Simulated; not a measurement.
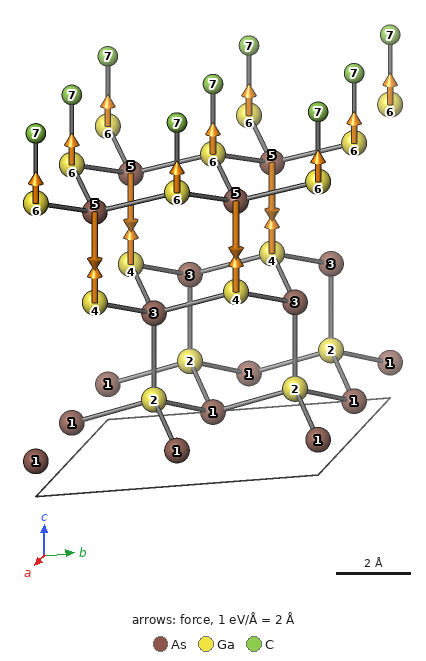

Starting geometry of a slab of composition Ga3As3C (cut from the F-43m phase) with the computed forces as orange arrows. A ball-and-stick model of the 2 × 2 repeat of the cell, outlined in the plane, without the vacuum, seen slightly off an axis.

Case: C put at a top Ga site. The slab is the (1 1 1) face of GaAs with C on it. 3 atoms are held fixed.

Computed with DFT PBEsol, scalar-relativistic, plane waves, PAW. (plane-wave cutoff 420 eV; k-point mesh 9 × 9 × 1; occupations gaussian; smearing width 0.05 eV; collinear spin; dipole correction; atoms relaxed in a fixed cell; force threshold 0.03 eV/Å; at most 70 steps)

### What follows when this structure is relaxed?

It isn't relaxed: the largest force vector, on As5, is 0.85 eV/Å. The atoms end up moving mostly along the starting forces (cosine between the two patterns 0.90). As5 moves most: 0.057 Å along the normal (−c). By element the largest moves are As 0.057 Å, Ga 0.055 Å, C 0.035 Å. The cell stays as it was. Some distances before and after: Ga4–As5 2.573 → 2.468 Å, As5–Ga6 2.417 → 2.452 Å, Ga6–C7 1.980 → 1.960 Å, As3–Ga4 2.433 → 2.448 Å. Among the angles between lasting bonds that change: Ga4–As5–Ga6 107.1° → 109.6°, As5–Ga6–C7 107.1° → 109.6°, Ga6–As5–Ga6 111.7° → 109.3°. Over 3 geometry steps the energy falls by 52.2 meV per cell of the calculation. The largest force component goes from 0.85 to 0.0086 eV/Å.

Limits of the set-up: the periodic images lie only 4.0 Å apart, so the values are limited by the cell's size.

Timing: the PBEsol relaxation behind this (7 atoms in its input) took 1.9 min (wall time) on 2 threads of Arm Neoverse V2, with a peak memory of 0.83 GiB. The command was `dft run input.yaml --threads 2 --pin off --max-ram 5120MiB --backend cpu --events-out ev --progress --plain --runs-dir out`. The host was shared, and the program was a development build.
